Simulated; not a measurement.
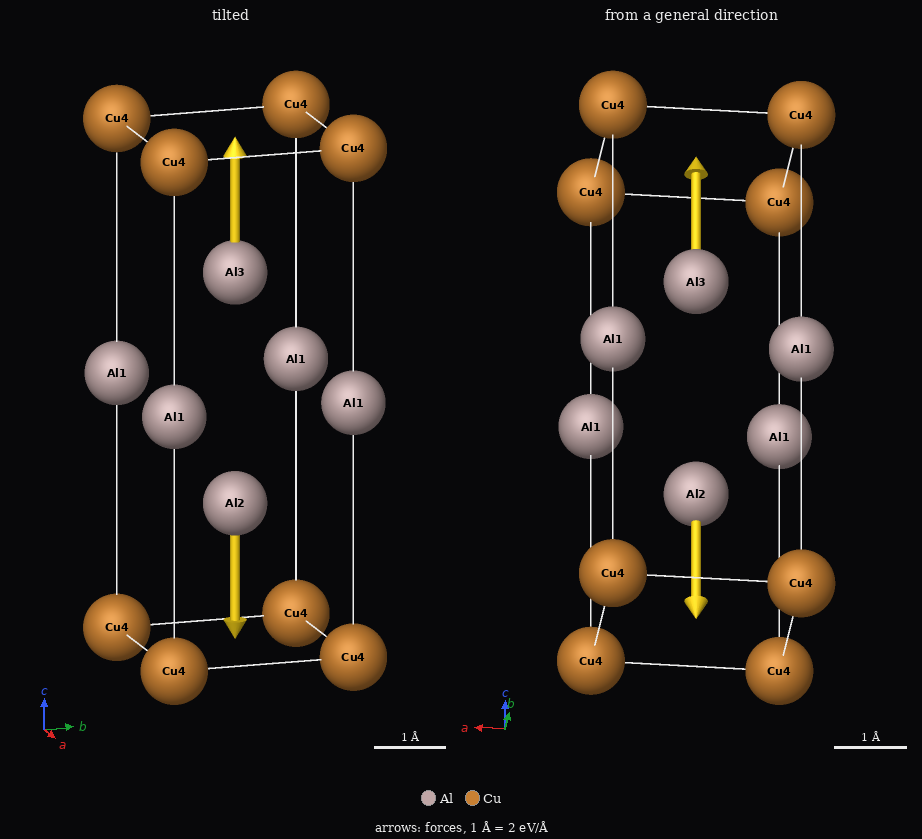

View slightly off an axis and from a general direction, drawn as a spheres-only model. One simulation cell is outlined, and atoms on its boundary appear in each equivalent place. The arrows are the computed forces on the atoms.

System: Al3Cu. Computational set-up: DFT PBE, scalar-relativistic, plane waves, PAW, plane waves up to 420 eV, Brillouin-zone sampling on a 16×16×6 mesh, Gaussian smearing of 0.1 eV, no spin polarisation.

Q: Judging by the arrows, is the geometry relaxed?

A: No. The atoms still feel forces of up to about 3.1 eV/Å, far above a usual threshold of 0.01 to 0.03 eV/Å.

Q: Which atom carries the strongest force?

A: Al2 and Al3, about 3.1 eV/Å.

Its origin is a structure listed in the Materials Project. The cell was then strained or its atoms displaced on purpose. It was run through an electronic-structure code as a DFT input.

The PBE single point behind this (4 atoms in its input) needed 5.1 s (wall time) on one thread (processor not recorded). The program was a development build.
